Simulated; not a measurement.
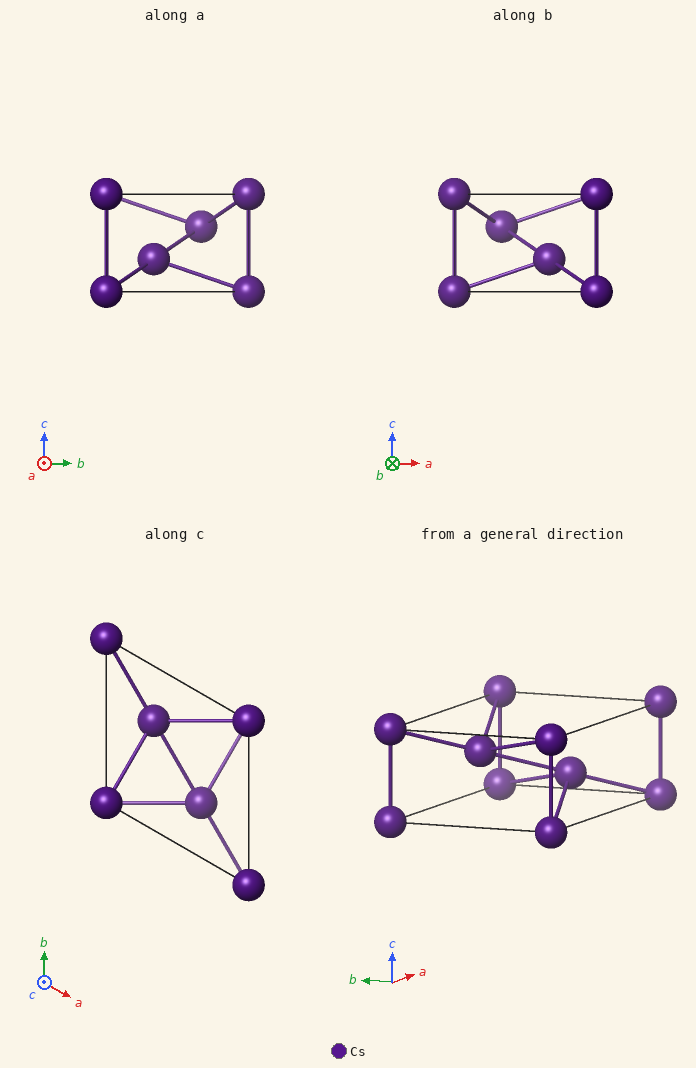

The crystal in a ball-and-stick representation, seen along the a axis, along the b axis, along the c axis and from a general direction. One conventional unit cell is framed, with atoms on its boundary repeated.

A stick is drawn for Cs–Cs up to 5.75 Å (cut-off distances).

**How many atoms does the cell contain?**

3 (caesium), counting shared atoms by their share.

**Give the crystal system and centring.**

Rhombohedral (trigonal R) lattice; the crystal system is trigonal.

**State the space group and its number.**

R-3m (No. 166), with Cs on 3a.

**Is the bonded network molecular, chain-like, layered or three-dimensional?**

The bonds build a three-dimensional framework.

The model was built from a measured structure from the Crystallography Open Database. The cell was then strained or its atoms displaced on purpose. The program was used for an electronic-structure calculation on it.

The run behind this took 9.5 s on one thread (processor not recorded). The program was a development build.
